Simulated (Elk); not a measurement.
**In$_{2}$Au: band-structure calculation (part 2 of 2)**

In$_{2}$Au (Fm-3m, 3 atoms in the cell); DFT, PBEsol, all-electron APW+lo, speed of light scaled, Dirac cores, scalar-relativistic bands with second-variational spin-orbit coupling (Elk 11.2.3 (patched build)); R·Gmax 7.5, 8×8×8 k-mesh. The structure derives from an entry of the Crystallography Open Database. It belongs to a series of runs on one base structure; here: speed of light scaled by 3.

Geometry of the input (Å; fractional positions):
```
0.0000  3.2510  3.2510
3.2510  0.0000  3.2510
3.2510  3.2510  0.0000
In 0.2500  0.2500  0.2500
In 0.7500  0.7500  0.7500
Au 0.0000  0.0000  0.0000
```

## INFO.OUT, continued
```
Charges :
 core                        :    108.0000000
 valence                     :    69.00000000
 interstitial                :    5.506168388
 muffin-tins (core leakage)
  species : 1 (In)
   atom 1                    :    46.96325136     (  0.5500938148E-03)
   atom 2                    :    46.96325136     (  0.5500938148E-03)
  species : 2 (Au)
   atom 1                    :    77.56732889     (  0.1112314795E-02)
 total in muffin-tins        :    171.4938316
 total calculated charge     :    176.9973532
 total charge                :    177.0000000
 error                       :   0.2646839249E-02

Moments :
 interstitial                :   0.4334092681E-26  0.5753553932E-26  0.7047571870E-26
 muffin-tins
  species : 1 (In)
   atom 1                    :   0.3290233543E-20  0.2571587641E-20  0.1886091292E-20
   atom 2                    :   0.3290233543E-20  0.2571587641E-20  0.1886091292E-20
  species : 2 (Au)
   atom 1                    :   0.7425571850E-23 -0.1275181478E-22  0.8883698186E-24
 total in muffin-tins        :   0.6587892657E-20  0.5130423468E-20  0.3773070953E-20
 total moment                :   0.6587896991E-20  0.5130429221E-20  0.3773078001E-20

RMS change in Kohn-Sham potential (target) :   0.2508378174     (  0.1000000000E-05)
Absolute change in total energy (target)   :   0.3709590652     (  0.1000000000E-04)

[... loops left out ...]

┌──────────────────┐
│ Loop number : 16 │
└──────────────────┘

Energies :
 Fermi                       :     0.26816445068705
 sum of occupied eigenvalues :     -17752.015613820
 electron kinetic            :      29761.723299894
 core electron kinetic       :      28440.057066715
 Coulomb                     :     -58599.959099274
 Coulomb potential           :     -46661.555993752
 nuclear-nuclear             :     -2778.5753176559
 electron-nuclear            :     -65044.541137265
 Hartree                     :      9223.1573556470
 Madelung                    :     -35269.181102398
 xc potential                :     -852.18291996266
 xc effective B-field        :    -0.59052593852174E-11
 external B-field            :      0.0000000000000
 exchange                    :     -635.65111719240
 correlation                 :     -11.456491653473
 electron entropic           :    -0.41872319969496E-03
 total energy                :     -29485.343826948
 (external B-field energy excluded from total)

Charges :
 core                        :    108.0000000
 valence                     :    69.00000000
 interstitial                :    5.228226126
 muffin-tins (core leakage)
  species : 1 (In)
   atom 1                    :    46.94808835     (  0.5284894950E-03)
   atom 2                    :    46.94808835     (  0.5284894950E-03)
  species : 2 (Au)
   atom 1                    :    77.87559716     (  0.1005787743E-02)
 total in muffin-tins        :    171.7717739
 total calculated charge     :    176.9975277
 total charge                :    177.0000000
 error                       :   0.2472348300E-02

Moments :
 interstitial                :  -0.1487878232E-24  0.2196417340E-23 -0.4312405554E-24
 muffin-tins
  species : 1 (In)
   atom 1                    :   0.1928756838E-20  0.3266516812E-20  0.1422717524E-20
   atom 2                    :   0.1928756838E-20  0.3266516812E-20  0.1422717524E-20
  species : 2 (Au)
   atom 1                    :   0.4693647183E-23  0.1252132161E-23  0.1908780122E-23
 total in muffin-tins        :   0.3862207323E-20  0.6534285756E-20  0.2847343827E-20
 total moment                :   0.3862058535E-20  0.6536482174E-20  0.2846912587E-20

RMS change in Kohn-Sham potential (target) :   0.1658991555E-07 (  0.1000000000E-05)
Absolute change in total energy (target)   :   0.2075208613E-05 (  0.1000000000E-04)

Convergence targets achieved

┌──────────────────┐
│ Loop number : 17 │
└──────────────────┘

Energies :
 Fermi                       :     0.26816443982643
 sum of occupied eigenvalues :     -17752.015616064
 electron kinetic            :      29761.723298679
 core electron kinetic       :      28440.057065988
 Coulomb                     :     -58599.959099181
 Coulomb potential           :     -46661.555993710
 nuclear-nuclear             :     -2778.5753176559
 electron-nuclear            :     -65044.541137296
 Hartree                     :      9223.1573557714
 Madelung                    :     -35269.181102326
 xc potential                :     -852.18292103403
 xc effective B-field        :    -0.59052586419208E-11
 external B-field            :      0.0000000000000
 exchange                    :     -635.65111719201
 correlation                 :     -11.456491653327
 electron entropic           :    -0.41872320836773E-03
 total energy                :     -29485.343828070
 (external B-field energy excluded from total)

Charges :
 core                        :    108.0000000
 valence                     :    69.00000000
 interstitial                :    5.228226117
 muffin-tins (core leakage)
  species : 1 (In)
   atom 1                    :    46.94808837     (  0.5284894944E-03)
   atom 2                    :    46.94808837     (  0.5284894944E-03)
  species : 2 (Au)
   atom 1                    :    77.87559715     (  0.1005787730E-02)
 total in muffin-tins        :    171.7717739
 total calculated charge     :    176.9975277
 total charge                :    177.0000000
 error                       :   0.2472348221E-02

Moments :
 interstitial                :   0.8005797850E-24  0.4787288780E-23  0.3544949715E-23
 muffin-tins
  species : 1 (In)
   atom 1                    :   0.4599749611E-21 -0.1938703339E-19 -0.3138132131E-21
   atom 2                    :   0.4599749611E-21 -0.1938703339E-19 -0.3138132131E-21
  species : 2 (Au)
   atom 1                    :   0.1950500500E-23 -0.4753167919E-23  0.4142196112E-24
 total in muffin-tins        :   0.9219004226E-21 -0.3877881995E-19 -0.6272122066E-21
 total moment                :   0.9227010024E-21 -0.3877403266E-19 -0.6236672569E-21

┌──────────────────────────────┐
│ Self-consistent loop stopped │
└──────────────────────────────┘

Warning : the lowest level lies among the core levels :   -3.097951180      -2.850293089

Warning : core states of species 1 leak from the muffin-tin :   0.5284894944E-03

Warning : core states of species 2 leak from the muffin-tin :   0.1005787730E-02

Wrote STATE.OUT
```

## File EVALCORE.OUT
```
Species :    1 (In), atom :    1
 n =  1, l =  0, k =  1 :   -987.4647945
 n =  2, l =  0, k =  1 :   -144.5955145
 n =  2, l =  1, k =  1 :   -135.0099211
 n =  2, l =  1, k =  2 :   -134.2080537
 n =  3, l =  0, k =  1 :   -26.99991682
 n =  3, l =  1, k =  1 :   -23.08113668
 n =  3, l =  1, k =  2 :   -22.93728274
 n =  3, l =  2, k =  2 :   -15.70553947
 n =  3, l =  2, k =  3 :   -15.67361747
 n =  4, l =  0, k =  1 :   -3.684336723

Species :    1 (In), atom :    2
 n =  1, l =  0, k =  1 :   -987.4647945
 n =  2, l =  0, k =  1 :   -144.5955145
 n =  2, l =  1, k =  1 :   -135.0099211
 n =  2, l =  1, k =  2 :   -134.2080537
 n =  3, l =  0, k =  1 :   -26.99991682
 n =  3, l =  1, k =  1 :   -23.08113668
 n =  3, l =  1, k =  2 :   -22.93728274
 n =  3, l =  2, k =  2 :   -15.70553947
 n =  3, l =  2, k =  3 :   -15.67361747
 n =  4, l =  0, k =  1 :   -3.684336723

Species :    2 (Au), atom :    1
 n =  1, l =  0, k =  1 :   -2710.274807
 n =  2, l =  0, k =  1 :   -454.5173664
 n =  2, l =  1, k =  1 :   -436.8938273
 n =  2, l =  1, k =  2 :   -430.7932377
 n =  3, l =  0, k =  1 :   -106.2213615
 n =  3, l =  1, k =  1 :   -97.94264742
 n =  3, l =  1, k =  2 :   -96.61542912
 n =  3, l =  2, k =  2 :   -81.32343743
 n =  3, l =  2, k =  3 :   -80.97407345
 n =  4, l =  0, k =  1 :   -22.18996856
 n =  4, l =  1, k =  1 :   -18.62339426
 n =  4, l =  1, k =  2 :   -18.31026123
 n =  4, l =  2, k =  2 :   -11.82282272
 n =  4, l =  2, k =  3 :   -11.75072799
 n =  5, l =  0, k =  1 :   -2.850293089
```

## File EFG.OUT
```
(electric field gradient tensor is in Cartesian coordinates)


Species :    1 (In), atom :    1

 EFG tensor :
 -0.9504822634E-16 -0.4762975329E-16 -0.2216913187E-16
 -0.4762975329E-16  0.9578036041E-17 -0.1263110766E-16
 -0.2216913187E-16 -0.1263110766E-16  0.8547019029E-16
 trace :   0.2218671296E-30
 eigenvalues :
 -0.1166350356E-15  0.2778329440E-16  0.8885174124E-16


Species :    1 (In), atom :    2

 EFG tensor :
 -0.9772178971E-16 -0.3286126196E-16  0.8832883907E-18
 -0.3286126196E-16  0.1207512643E-16  0.3907258110E-17
  0.8832883907E-18  0.3907258110E-17  0.8564666328E-16
 trace :  -0.1417484439E-29
 eigenvalues :
 -0.1068240010E-15  0.2096607758E-16  0.8585792338E-16


Species :    2 (Au), atom :    1

 EFG tensor :
 -0.3463152745E-16 -0.3742789685E-16 -0.8224697255E-17
 -0.3742789685E-16 -0.3083457951E-16 -0.4684110594E-16
 -0.8224697255E-17 -0.4684110594E-16  0.6546610696E-16
 trace :  -0.6039716306E-30
 eigenvalues :
 -0.8087875038E-16 -0.3996147640E-17  0.8487489802E-16
```

## File LINENGY.OUT
```
Species : 1 (In), atom : 1
 APW functions :
  l = 0, energy derivative = 0 :   0.1500000000
  l = 1, energy derivative = 0 :   0.1500000000
  l = 2, energy derivative = 0 :   0.1500000000
  l = 3, energy derivative = 0 :   0.1500000000
  l = 4, energy derivative = 0 :   0.1500000000
  l = 5, energy derivative = 0 :   0.1500000000
  l = 6, energy derivative = 0 :   0.1500000000
  l = 7, energy derivative = 0 :   0.1500000000
  l = 8, energy derivative = 0 :   0.1500000000
 local-orbital functions :
  l.o. = 1, l = 0, energy derivative = 0 :   0.1500000000
  l.o. = 1, l = 0, energy derivative = 1 :   0.1500000000
  l.o. = 2, l = 1, energy derivative = 0 :   0.1500000000
  l.o. = 2, l = 1, energy derivative = 1 :   0.1500000000
  l.o. = 3, l = 2, energy derivative = 0 :   0.1500000000
  l.o. = 3, l = 2, energy derivative = 1 :   0.1500000000
  l.o. = 4, l = 1, energy derivative = 0 :   0.1500000000
  l.o. = 4, l = 1, energy derivative = 0 :   -2.388319126
  l.o. = 5, l = 2, energy derivative = 0 :   0.1500000000
  l.o. = 5, l = 2, energy derivative = 0 :  -0.2985076298

Species : 1 (In), atom : 2
 APW functions :
  l = 0, energy derivative = 0 :   0.1500000000
  l = 1, energy derivative = 0 :   0.1500000000
  l = 2, energy derivative = 0 :   0.1500000000
  l = 3, energy derivative = 0 :   0.1500000000
  l = 4, energy derivative = 0 :   0.1500000000
  l = 5, energy derivative = 0 :   0.1500000000
  l = 6, energy derivative = 0 :   0.1500000000
  l = 7, energy derivative = 0 :   0.1500000000
  l = 8, energy derivative = 0 :   0.1500000000
 local-orbital functions :
  l.o. = 1, l = 0, energy derivative = 0 :   0.1500000000
  l.o. = 1, l = 0, energy derivative = 1 :   0.1500000000
  l.o. = 2, l = 1, energy derivative = 0 :   0.1500000000
  l.o. = 2, l = 1, energy derivative = 1 :   0.1500000000
  l.o. = 3, l = 2, energy derivative = 0 :   0.1500000000
  l.o. = 3, l = 2, energy derivative = 1 :   0.1500000000
  l.o. = 4, l = 1, energy derivative = 0 :   0.1500000000
  l.o. = 4, l = 1, energy derivative = 0 :   -2.388319126
  l.o. = 5, l = 2, energy derivative = 0 :   0.1500000000
  l.o. = 5, l = 2, energy derivative = 0 :  -0.2985076298

Species : 2 (Au), atom : 1
 APW functions :
  l = 0, energy derivative = 0 :   0.1500000000
  l = 1, energy derivative = 0 :   0.1500000000
  l = 2, energy derivative = 0 :   0.1500000000
  l = 3, energy derivative = 0 :   0.1500000000
  l = 4, energy derivative = 0 :   0.1500000000
  l = 5, energy derivative = 0 :   0.1500000000
  l = 6, energy derivative = 0 :   0.1500000000
  l = 7, energy derivative = 0 :   0.1500000000
  l = 8, energy derivative = 0 :   0.1500000000
 local-orbital functions :
  l.o. = 1, l = 0, energy derivative = 0 :   0.1500000000
  l.o. = 1, l = 0, energy derivative = 1 :   0.1500000000
  l.o. = 2, l = 1, energy derivative = 0 :   0.1500000000
  l.o. = 2, l = 1, energy derivative = 1 :   0.1500000000
  l.o. = 3, l = 2, energy derivative = 0 :   0.1500000000
  l.o. = 3, l = 2, energy derivative = 1 :   0.1500000000
  l.o. = 4, l = 3, energy derivative = 0 :   0.1500000000
  l.o. = 4, l = 3, energy derivative = 1 :   0.1500000000
  l.o. = 5, l = 3, energy derivative = 0 :   0.1500000000
  l.o. = 5, l = 3, energy derivative = 0 :   -3.088197187
  l.o. = 6, l = 1, energy derivative = 0 :   0.1500000000
  l.o. = 6, l = 1, energy derivative = 0 :   -1.681154284
  l.o. = 7, l = 2, energy derivative = 0 :   0.1500000000
  l.o. = 7, l = 2, energy derivative = 0 :   0.7936322292E-01
  l.o. = 8, l = 3, energy derivative = 0 :   0.1500000000
  l.o. = 8, l = 3, energy derivative = 1 :   0.1500000000
  l.o. = 8, l = 3, energy derivative = 2 :   0.1500000000
```

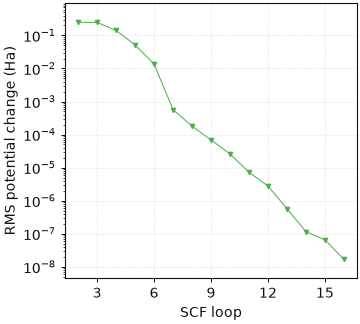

Fig. 1: Convergence of the self-consistent field: RMS potential change against the SCF loop. The residual falls at every step.

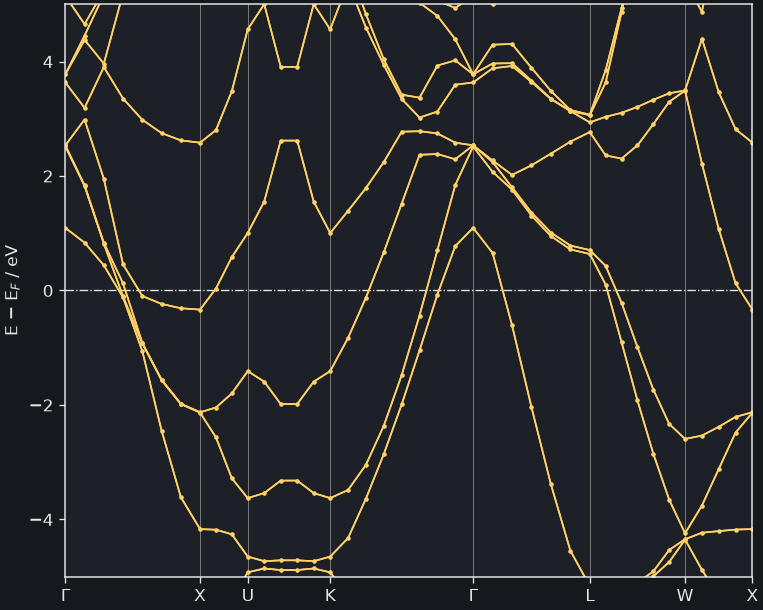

Fig. 2: Band structure along Γ–X–U–K–Γ–L–W–X, with energies from the Fermi level. Bands cross the Fermi level: a metal at this level of theory.

## Results in brief

- outcome: converged
- space group (tolerance 0.01 Å): Fm-3m (225)
- total energy: −29485.343828 hartree
- Fermi energy: 0.268164 hartree
- electronic character: metal
- wall time: 2.8 min
- peak memory: 0.13 GiB

The program warns: spin-orbit splittings by the second variation are low, by 9 per cent in xenon's p shell and 22 in radon's: local-orbitals by j (lorbdm 7 and 8, zora) mend levels alone; the lowest level lies among the core levels :   -3.097951180      -2.850293089 is it the species file's wish, or a core state in the basis a second time?; core states of species 1 leak from the muffin-tin; core states of species 2 leak from the muffin-tin.

Hardware: one thread of Arm Neoverse V1. The host was shared with other jobs.
